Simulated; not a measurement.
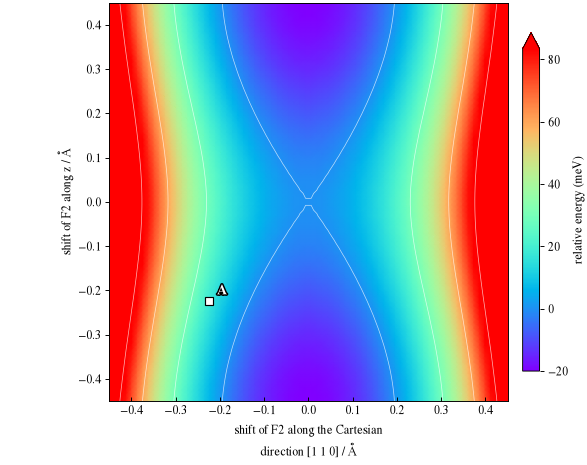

TlF (Fmmm, No. 69; 2 atoms in the cell). Atom F2 is moved over a plane while all other atoms and the cell stay fixed (its periodic images move with it) (x along [1 0 0], y along [0 1 0], z along [0 0 1] of the conventional cell). The first coordinate is: shift of F2 along the Cartesian direction [1 1 0]; the second: shift of F2 along z. The scan uses a 5 × 5 grid; 9 points were computed and 16 follow by symmetry. Points are written as (first, second). All energies are given in meV per cell relative to the undisplaced cell. The reference cell is the one listed in the database, not relaxed at this level. These are results of DFT PBE+D3(BJ), scalar-relativistic, plane waves, PAW, not measurements. Settings: cutoff 420 eV, k-mesh 8×8×8, gaussian smearing 0.05 eV, no spin polarisation.

The picture shows a smooth colour map with a few white contour lines, one colour for all values above the top of the scale, the point A. Between grid points the surface is interpolated.

Q: Which way does the force act at A, and how strong is it?

A: A, at (−0.225 Å, −0.225 Å), is not a stationary point. The computed force is 0.28 eV/Å in the plane, pointing right in the picture (components 0.27 and −0.08 eV/Å).
